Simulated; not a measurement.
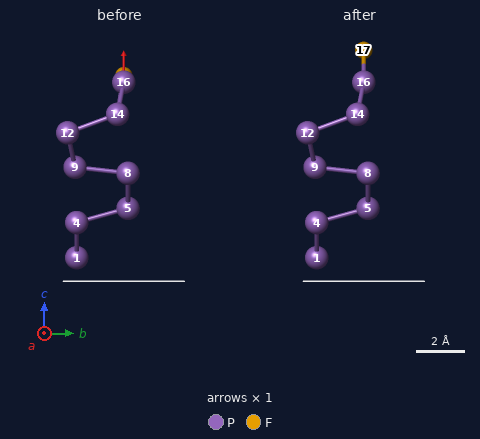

The structure of a slab of composition P16F (cut from the Cmce phase) before (left) and after (right) a constrained relaxation, at one scale. The red arrows give the displacements, at their true length.

Style: ball-and-stick. Shown: the cell of the calculation, outlined in the plane, without the vacuum (origin shifted), along the a axis.

Case: F over the place (2/4, 0/4) of the surface cell, its height relaxed. The slab is the (0 0 1) face of P with F on it. 16 atoms are held fixed.

Level of theory: DFT PBE+D3(BJ), scalar-relativistic, plane waves, PAW. (plane-wave cutoff 420 eV; k-point mesh 5 × 6 × 1; occupations gaussian; smearing width 0.1 eV; no spin polarisation; dipole correction; atoms relaxed in a fixed cell; force threshold 0.02 eV/Å; at most 25 steps)

> Describe what moved and what it gained.

The run was cut off at its time limit before the relaxation converged, so the last structure is only a point on the way. The energy falls by 5.598 eV per cell of the calculation in 6 accepted moves (7 points after the start). Largest force component left free by the constraints: 11 eV/Å at the start, 0.053 eV/Å at the end. 1 step only repeated the SCF at the same geometry. The atom that moves furthest is the F atom (1.07 Å along the normal (+c)). P stays in place. The lattice vectors keep their values. Among the contacts that change: F–P 1.656 → 2.719 Å, F–P 1.685 → 2.141 Å. Near contacts open: F–P (1.66 → 2.72 Å).

Limits of the set-up: the periodic images lie only 5.4 Å apart, so the values are limited by the cell's size.

Timing: the PBE+D3(BJ) relaxation behind this (17 atoms in its input) was stopped at its time limit after 7.1 min of wall time on 2 threads of Arm Neoverse V2, with a peak memory of 1.4 GiB. The command was `dft run input.yaml --threads 2 --pin off --max-ram 5120MiB --backend cpu --events-out ev --progress --plain --runs-dir out`. The host was shared with other jobs. The program was a development build.
